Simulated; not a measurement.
System: a slab cut from WO₂ (slab content W₁₁O₂₄), space group P4_2/mnm (No. 136).

The given structure:
```
CELL_PARAMETERS angstrom
4.95520 0.00000 0.00000
0.00000 4.95520 0.00000
0.00000 0.00000 2.66970
ATOMIC_POSITIONS crystal
W 0.00000 0.00000 0.00000
W 0.50000 0.50000 0.50000
O 0.28030 0.28030 0.00000
O 0.21970 0.78030 0.50000
O 0.71970 0.71970 0.00000
O 0.78030 0.21970 0.50000
```

Computed with an electronic-structure code: spacing and rumpling of the atomic planes of a slab cut from the relaxed bulk cell along the Miller plane (conventional indices), bottom to top, after all atoms relax, plane waves with PAW datasets, Γ-centred k mesh. Level: PBEsol, no spin polarisation.

- space group in which the indices count: 136
- Miller index h: 2
- Miller index k: 1
- Miller index l: 0
- top plane: O
- bottom plane: O
- planes: 23
- surface cell: (1, 1)
- slab thickness as cut: 12.05 Å
- vacuum: 15 Å
- surface area: 29.58 Å²
- surface a: 2.67 Å
- surface b: 11.08 Å
- surface angle: 90 °
- slab atoms: 35
- excess atoms: O2
- wave cutoff: 420 eV
- k mesh: 13×3×1
- occupations: Gaussian
- smearing width: 0.1 eV
- boundary: dipole corrected

Describe the result: the spacing change of each pair of planes. The cases: 1–2; 2–3; 3–4; 4–5; 5–6; 6–7; 7–8; 8–9; 9–10; 10–11; 11–12; 12–13; 13–14; 14–15; 15–16; 16–17; 17–18; 18–19; 19–20; 20–21; 21–22; 22–23.

The least value, −0.216 Å, is that of 2–3 and 21–22, and the largest, 0.462 Å, that of 1–2 and 22–23.

```csv
pair of planes,spacing change (Å),spacing to next (Å),content of the two planes
1–2,0.462,0.881,O2 and W
2–3,-0.216,0.203,W and O2
3–4,-0.163,0.525,O2 and W
4–5,0.205,0.894,W and O2
5–6,-0.213,0.207,O2 and W
6–7,0.135,0.554,W and O2
7–8,0.167,0.855,O2 and W
8–9,-0.178,0.511,W and O2
9–10,-0.148,0.272,O2 and W
10–11,0.183,0.603,W and O2
11–12,-0.023,0.665,O2 and W
12–13,-0.023,0.665,W and O2
13–14,0.183,0.603,O2 and W
14–15,-0.148,0.272,W and O2
15–16,-0.178,0.511,O2 and W
16–17,0.167,0.855,W and O2
17–18,0.135,0.554,O2 and W
18–19,-0.213,0.207,W and O2
19–20,0.205,0.894,O2 and W
20–21,-0.163,0.525,W and O2
21–22,-0.216,0.203,O2 and W
22–23,0.462,0.881,W and O2
```

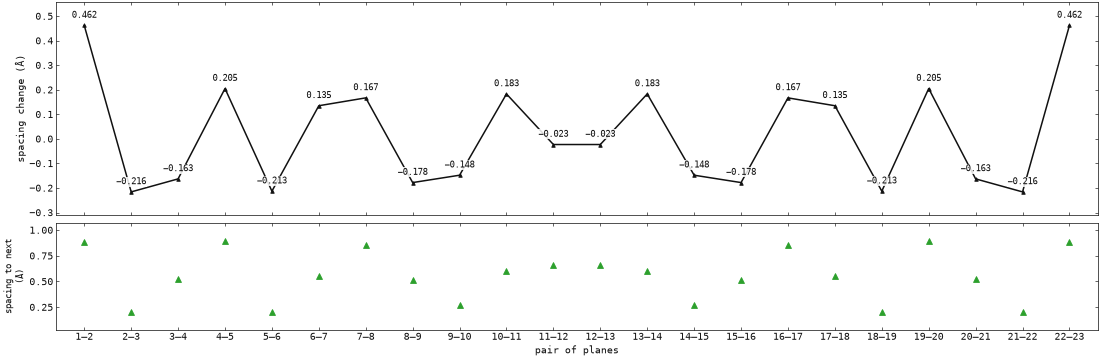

Limits of the calculation: coarse k mesh; k mesh lowers the symmetry; no spin polarisation, a magnetic state may lie lower; the slab's middle relaxes too; xc potential rough in thin density.

Wall time of the runs: PBEsol cell relaxation (6 atoms), 6.4 s on 4 threads of AMD EPYC 9R45 (Zen 5); PBEsol single point (2 runs, 6 to 35 atoms), 1.9 to 73 s each on 4 threads of Intel Xeon Platinum 8375C (Ice Lake); PBEsol relaxation (35 atoms), 11 min on 4 threads of Intel Xeon Platinum 8375C (Ice Lake). Launch command: `dft run input.yaml --threads 4 --pin off --max-ram 10240MiB --backend cpu --events-out ev --progress --plain --runs-dir out`. The times give a sense of scale, and aren't a controlled comparison. The hosts were shared with other jobs. The program was a development build.
